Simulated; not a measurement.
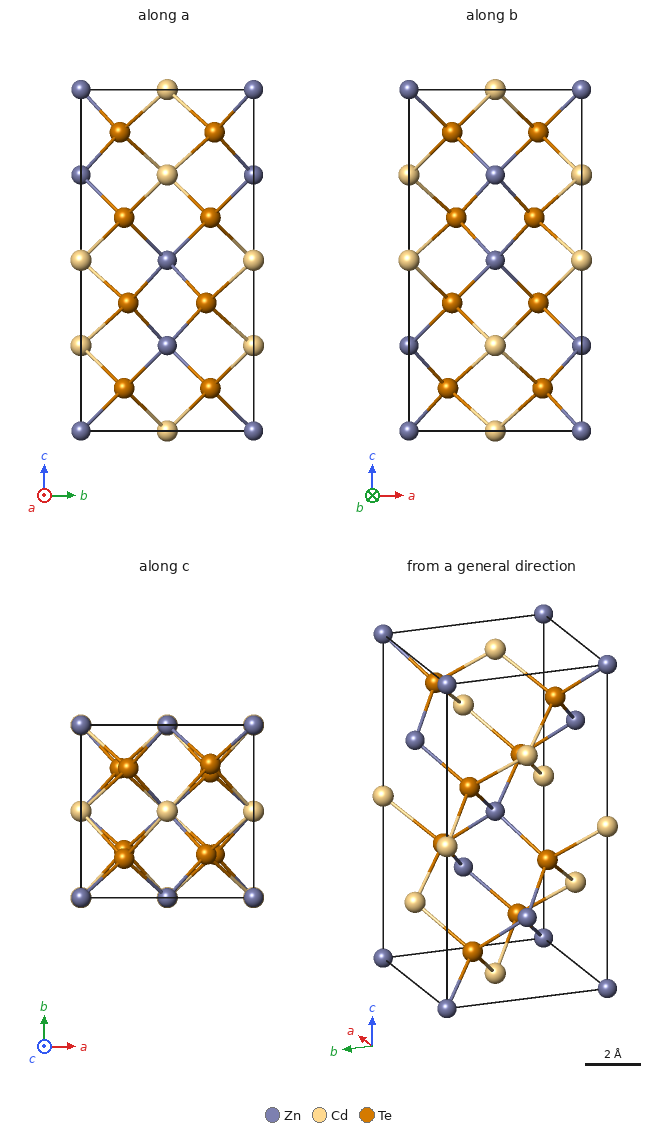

Ball-and-stick representation of a periodic structure, projected along the a axis, along the b axis, along the c axis and from a general direction. The conventional unit cell is drawn as a box.

The bonds drawn are Cd–Te up to 3.57 Å, Te–Zn up to 3.35 Å (cut-off distances).

Q: What is the formula unit?

A: ZnCdTe$_{2}$. The cell holds 4 Zn, 4 Cd, 8 Te, counting shared atoms by their share.

Q: What is the Hermann-Mauguin symbol of the space group?

A: I-42d (No. 122), with Zn on 4a, Cd on 4b and Te on 8d.

Q: Structure type?

A: Chalcopyrite.

The starting point was a structure listed in the Materials Project. Earlier steps of the study may have refined or changed the cell and positions. A calculation with the program used it as input.

The PBEsol single point behind this (8 atoms in its input) took 5.6 s of wall time on 4 threads of Intel Xeon Platinum 8375C (Ice Lake), with a peak memory of 0.89 GiB. The host was shared, so the time is rough. The program was a development build.
